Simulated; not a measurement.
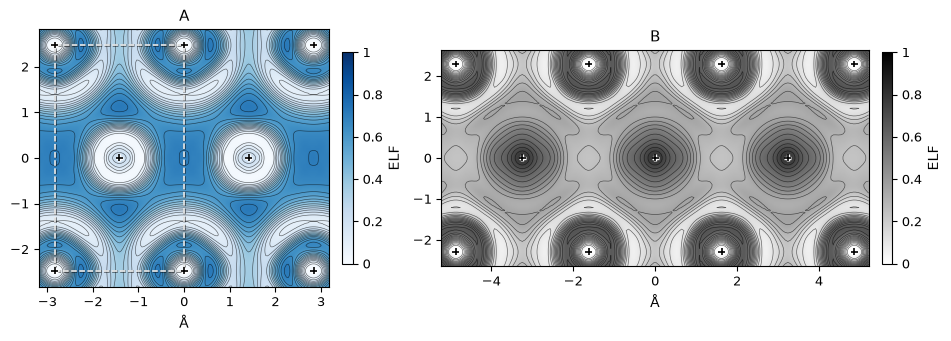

The ELF of 2 systems, each on a plane through atoms (crosses mark nuclei in the plane).

All numbers below come from an electronic-structure code, Kohn-Sham DFT of a periodic cell, HSE03, built-in PAW.

System 1: TiAu, the (11̄0) plane of the conventional cell. Space group Pm-3m.

System 2: TiAl, the (011) plane of the conventional cell. Space group P4/mmm.

```cif
data_structure
_symmetry_space_group_name_H-M 'P 1'
_symmetry_Int_Tables_number 1
_cell_length_a 2.8373
_cell_length_b 2.8373
_cell_length_c 4.0591
_cell_angle_alpha 90.000
_cell_angle_beta 90.000
_cell_angle_gamma 90.000
_cell_volume 32.68
loop_
_atom_site_label
_atom_site_type_symbol
_atom_site_fract_x
_atom_site_fract_y
_atom_site_fract_z
_atom_site_occupancy
Ti1 Ti 0.00000 0.00000 0.00000 1
Al1 Al 0.50000 0.50000 0.50000 1
```

Question: Which map belongs to which system?

Answer: Panel A is system 2, TiAl: the plane holds Ti and Al. Ti–Ti (2.84 Å): the ELF is about 0.35 at the midpoint. Panel B is system 1, TiAu: the plane holds Au and Ti. Ti–Au (2.81 Å): the ELF is about 0.35 at the midpoint.

Wall time of the runs with 2 atoms in the input: HSE03 cell relaxation, 29 s; HSE03 band structure, 29 s. They ran on one NVIDIA H100 GPU, with 2 threads of AMD EPYC 7R13 (Zen 3). Each time covers all that its run computed. The hosts were shared, so the times are rough. The program was a development build.
